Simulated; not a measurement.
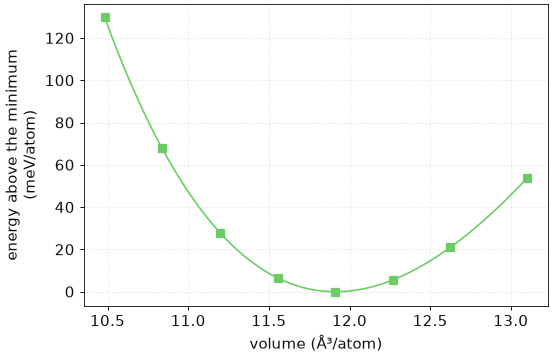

Plotted: energy above the minimum against volume.

How it was computed, with an electronic-structure code: third-order Birch-Murnaghan fit to density functional energies at scaled volumes of the given relaxed cell, shape and atoms relaxed at each volume; energies count from the fitted minimum; plane waves with PAW datasets, Γ-centred k mesh. Level: PBEsol, no spin polarisation.

Q: For which of these solids was it computed?
A. CoGe, P2_13 (No. 198)
B. In₂Au, Fm-3m (No. 225)
C. ZrV₂, Fd-3m (No. 227)
D. KClO₄, F-43m (No. 216)

A: A, CoGe: energy above the minimum from −0.2 meV/atom to 129.7 meV/atom, V0 11.91 Å³/atom, B0 181 GPa. The others give: ZrV₂, energy above the minimum from 0.0 meV/atom to 129.9 meV/atom, V0 15.91 Å³/atom, B0 151 GPa; KClO₄, energy above the minimum from 0.0 meV/atom to 17.3 meV/atom, V0 17.55 Å³/atom, B0 15.2 GPa; In₂Au, energy above the minimum from 0.2 meV/atom to 95.5 meV/atom, V0 23.3 Å³/atom, B0 67.4 GPa.

For CoGe, limits of the calculation: no spin polarisation, a magnetic state may lie lower.

For KClO₄, limits of the calculation: xc potential rough in thin density.

Timing: 32 of the runs behind this (inputs of 3 to 8 atoms) needed 3.2 to 98 s of wall time each (median 16 s), on 1 to 2 threads of various Arm Neoverse and Intel Xeon processors. The hosts were shared, so the times are rough. The program was a development build.
